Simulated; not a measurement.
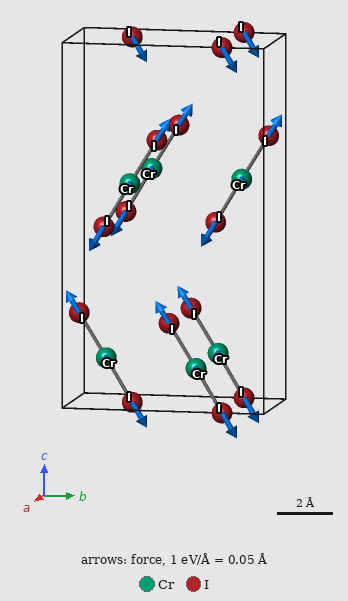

Starting geometry of a crystal of CrI2 (set up in Cmc2_1) (coarse preliminary run) with the computed forces as blue arrows. A ball-and-stick model of the conventional cell (2 times the calculation's cell), seen slightly off an axis. Lengths and directions refer to the drawn axes.

All numbers below come from DFT PBE+D3(BJ), scalar-relativistic, plane waves, PAW.

The input:
```yaml
crystal:
  lattice:
    - [1.9575, -3.78, 0.0]
    - [1.9575, 3.78, 0.0]
    - [0.0, 0.0, 13.553]
  atoms:
    - { symbol: Cr, position: [0.336, 0.664, 0.88], spin: 2.43 }
    - { symbol: Cr, position: [0.664, 0.336, 0.38], spin: 2.43 }
    - { symbol: I, position: [0.47, 0.53, 0.759] }
    - { symbol: I, position: [0.53, 0.47, 0.259] }
    - { symbol: I, position: [0.793, 0.207, 0.5] }
    - { symbol: I, position: [0.207, 0.793, 0.0] }
basis:
  ecutwfc: 420
kpoints:
  mp_grid: { grid: [6, 6, 2] }
hamiltonian:
  xc: pbe
  dispersion: d3bj
scf:
  occupations: { method: gaussian, width: 0.1 }
output:
  forces: true
  stress: true
  eigenvalues: true
  populations: true
magnetization:
  spin_polarized: true
relax:
  adjacent_minimum: "off"
  f_tol: 0.05
  max_steps: 80
  cell: { stress_tol: 0.5 }
```

Launched with:
```bash
dft run input.yaml --threads 1 --pin off --max-ram 2560MiB --backend cpu --events-out ev --progress --plain --runs-dir out
```

What follows when this structure is relaxed?

It isn't relaxed: the largest force vector, on I atoms, is 21.61 eV/Å. The final displacements follow the starting forces only in part (cosine between the two patterns 0.54). The largest moves relative to the cell, 1.41 Å, are those of I5 and I6. I6 goes along +b. Largest moves by element: I 1.41 Å, Cr 0.01 Å. The drawn cell changes as follows: a 3.915 → 4.034 Å (+3.0 %), b 7.560 → 6.929 Å (−8.3 %), c 13.553 → 13.165 Å (−2.9 %); the volume changes by −8.3 %. Among the contacts that change: Cr1–I6 3.787 → 2.841 Å, Cr1–I6 (another image) 1.896 → 2.829 Å, Cr1–I3 3.765 → 2.834 Å, Cr1–I3 (another image) 1.928 → 2.821 Å. New near contacts form: Cr1–I3 (3.77 → 2.83 Å), Cr1–I6 (3.79 → 2.84 Å), Cr2–I4 (3.77 → 2.83 Å), Cr2–I5 (3.79 → 2.84 Å). The space group stays Cmc2_1 (No. 36). Over 10 accepted moves (11 points after the start) the energy falls by 3434 meV per atom. The largest force component goes from 19 to 0.038 eV/Å. The pressure goes from 40.66 to −0.27 GPa. At 1 point the geometry stayed and the basis and grid were re-selected for the new cell (energy shift of 0.3 meV per atom at most each time). Cost: 10 min on 1 thread of Intel(R) Xeon(R) CPU @ 2.60GHz (Ice Lake), with other jobs on the host, peak memory 0.85 GiB.
